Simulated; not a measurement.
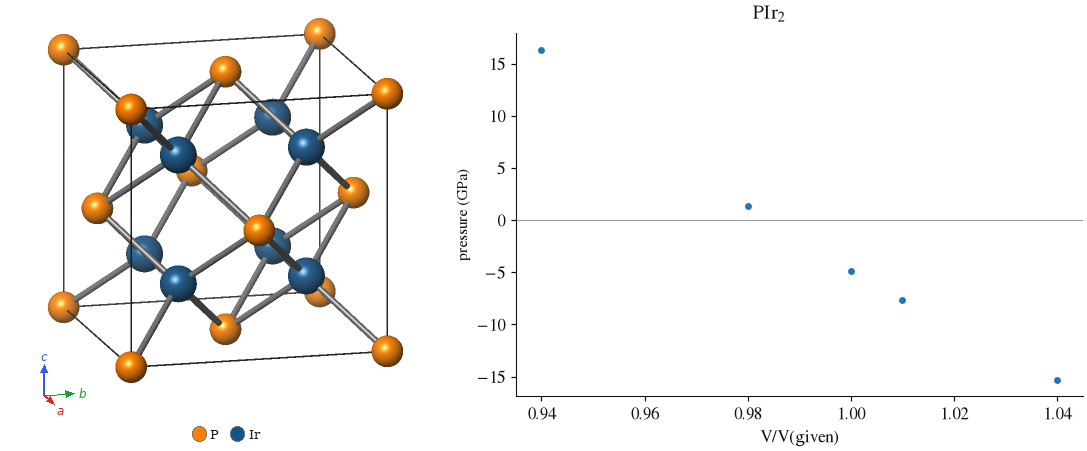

The plot gives the computed pressure against V/V(given) for PIr₂, space group Fm-3m (No. 225). The conventional cell is drawn beside the plot.

The given structure:
```
CELL_PARAMETERS angstrom
0.00000 2.76750 2.76750
2.76750 0.00000 2.76750
2.76750 2.76750 0.00000
ATOMIC_POSITIONS crystal
P 0.00000 0.00000 0.00000
Ir 0.25000 0.25000 0.25000
Ir 0.75000 0.75000 0.75000
```

Computed with an electronic-structure code: periodic Kohn-Sham DFT of a crystal at fixed atoms, scaled to the stated factor times the given cell; pressure positive in compression. Level: LDA.

- method: frozen-core PAW
- relativity: scalar
- k mesh: 11×11×11
- occupations: Fermi–Dirac
- smearing width: 0.05 eV
- wave cutoff: 420 eV
- PAW set: soft_2

V(given) is 14.13 Å³/atom.

**How does the pressure vary with V/V(given)?**

It falls from 16.3 GPa at V/V(given) 0.94 to −15.3 GPa at 1.04, and changes sign near 0.98.

**What does the calculation give for the volume at zero pressure from a fit of the pressures?**

13.9 Å³/atom.

Keep in mind: PAW files made with PBE; no spin-orbit coupling on heavy atoms.

Time and hardware: 5 timed runs behind this (inputs of 3 atoms) took 3.5 to 29 s of wall time each (median 4.2 s), on one thread of AMD EPYC 7R32 (Zen 2). Launch command: `dft run input.yaml --threads 1 --pin off --max-ram 4096MiB --backend cpu --events-out ev --progress --plain --runs-dir out`. The hosts were shared, and the program was a development build.
